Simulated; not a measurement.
**GaP: density, localisation and related maps**

Input file:

```
crystal:
  lattice:
    - [0.0, 2.6886518858, 2.7848619641]
    - [2.7848619641, 0.0, 2.7848619641]
    - [2.7848619641, 2.6886518858, 0.0]
  atoms:
    - { symbol: Ga, position: [-0.0094164101, 0.0094164101, 0.0094164101] }
    - { symbol: P, position: [0.7711966619, 0.7288033381, 0.7288033381] }
basis:
  ecutwfc: 420
kpoints:
  mp_grid: { grid: [8, 8, 8] }
hamiltonian:
  xc: pbe
  pseudopotentials: { kind: paw, paw: { folder: soft_1 } }
scf:
  occupations: { method: gaussian, width: 0.05 }
output:
  forces: true
  stress: true
  eigenvalues: true
  write_density: true
  write_potential: true
  elf: true
  volumetric_format: npy
```

Command:

```sh
dft run input.yaml --threads 1 --pin off --max-ram 2048MiB --backend cpu --events-out ev --progress --plain --runs-dir out
```

Below, planes, directions and counts refer to the conventional cell (a = 5.38 Å, b = 5.57 Å, c = 3.87 Å, α = 90.00°, β = 133.99°, γ = 90.00°).

Space group C2; changed on purpose from its base cell (mode 4 frozen in at -0.117 Å, strain +e along z and -e/2 along x and y -0.0233); not relaxed (largest force 1.6 eV/Å); PAW files of the earlier set (soft_1).

Theory: DFT PBE, scalar-relativistic, plane waves, PAW.

Core electrons are frozen (PAW), and the valence fields are smoothed inside the atomic spheres.

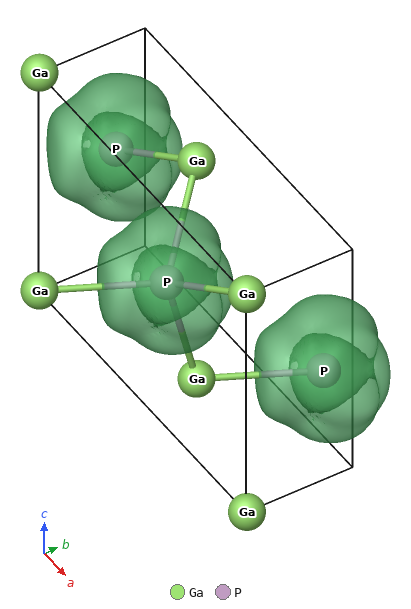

Figure 1. Isosurface of the electron localisation function at 0.7 (green), seen slightly off an axis. Core shells and regions of very low density are left out. Sticks mark near contacts.

Identify the bonds, lone pairs and shells in this picture.

The ELF exceeds this value in two regions on P in which the atom's valence shell and bonds are merged, counted in one cell of 4 atoms. Any copies at cell faces, edges or corners count once. Profiles from the grid: Ga–P (2.29 Å): the ELF peaks at about 0.90 in the valence shell of P, 0.9 Å from its nucleus, and is about 0.75 at the midpoint. Ga–P (2.49 Å): the ELF peaks at about 0.90 in the valence shell of P, 0.9 Å from its nucleus, and is about 0.75 at the midpoint.

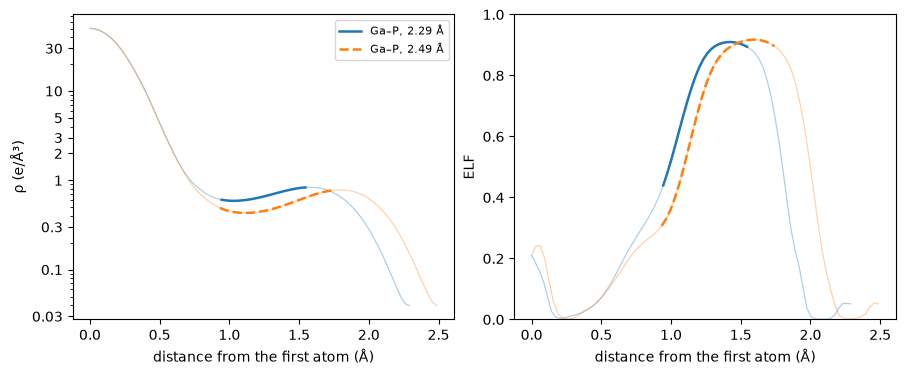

Figure 2. Valence electron density and ELF along straight lines between neighbouring atoms. Thin, pale parts lie inside the atomic spheres.

Compare the contacts.

Ga–P (2.29 Å): the density is about 0.61 e/Å³ at the midpoint; the ELF peaks at about 0.90 in the valence shell of P, 0.9 Å from its nucleus, and is about 0.75 at the midpoint.
Ga–P (2.49 Å): ρ is about 0.45 e/Å³ halfway; the ELF peaks at about 0.90 in the valence shell of P, 0.9 Å from its nucleus, and is about 0.75 at the midpoint.

Does the calculation make it a metal, or give it a gap?

It is gapped, with a Kohn–Sham gap of 0.92 eV on the k-point mesh (the band edges may lie off the mesh, which would make the gap smaller).

Time and hardware: the PBE single point behind this (2 atoms in its input) took 13 s of wall time on one thread of Intel Xeon Platinum 8259CL (Skylake/Cascade Lake), with a peak memory of 0.43 GiB. The host was shared, so the time is rough. The program was a development build.
